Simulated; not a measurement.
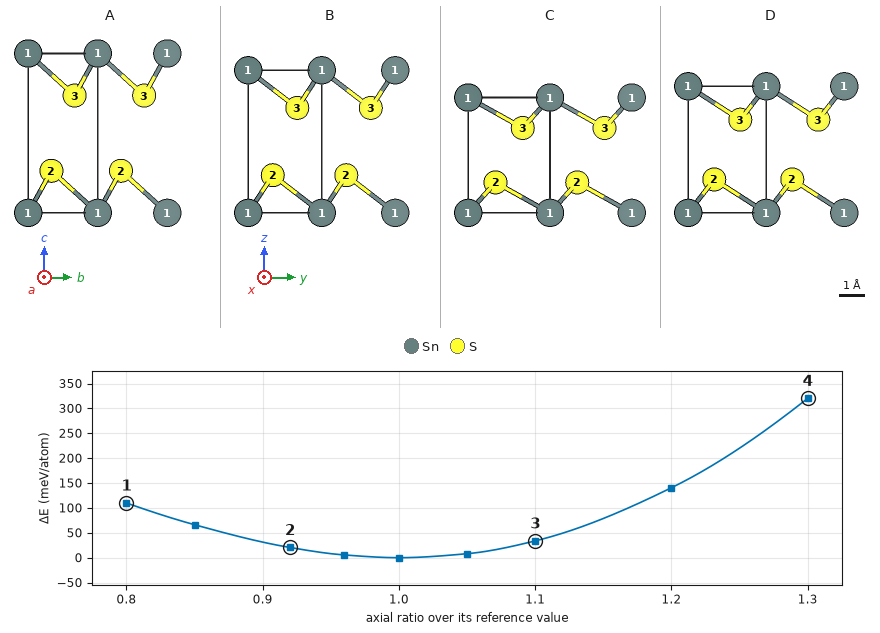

Energy scan for a crystal of SnS2 (P-3m1), in which the ratio of the cell's length along z to its lengths across, counted as 1 for the reference, is changed at fixed volume (a c/a path), with the atoms kept at their fractional coordinates. x, y and z are the Cartesian axes of the input. The frames are shuffled; the numbered points of the plot belong to them. A ball-and-stick model of the cell of the calculation, repeated 1 × 2 × 1 with one cell outlined, seen along the a axis.

Theory: DFT PBE+D3(BJ), scalar-relativistic, plane waves, PAW. Set-up: plane-wave cutoff 420 eV; k-point mesh 9 × 9 × 6; occupations gaussian; smearing width 0.05 eV; no spin polarisation. Energies (free energies at the smearing named) are counted from the cell as listed in its source, which wasn't relaxed.

### Match the frames to the points.

Point 1 is frame C (the relative ratio 0.80, 110 meV/atom); 2 is frame D (the relative ratio 0.92, 21 meV/atom); 3 is frame B (the relative ratio 1.10, 34 meV/atom); 4 is frame A (the relative ratio 1.30, 320 meV/atom). The lowest computed point lies at the relative ratio 1.00 (0 meV/atom). The unrelaxed reference is under a pressure of 6.2 GPa. The distortion keeps the space group P-3m1. At the relative ratio 1.30 the cell of the drawing goes a 3.598 → 3.297 Å, b 3.598 → 3.297 Å, c 5.494 → 6.544 Å.

Timing: 9 of the runs behind this (PBE+D3(BJ) single point; inputs of 3 atoms) took 3.6 to 5.9 s of wall time each (median 4.4 s), on one thread (processor not recorded). Launch command: `dft run input.yaml --threads 1 --pin off --max-ram 1228MiB --backend cpu --events-out ev --progress --plain --runs-dir out`. The program was a development build.
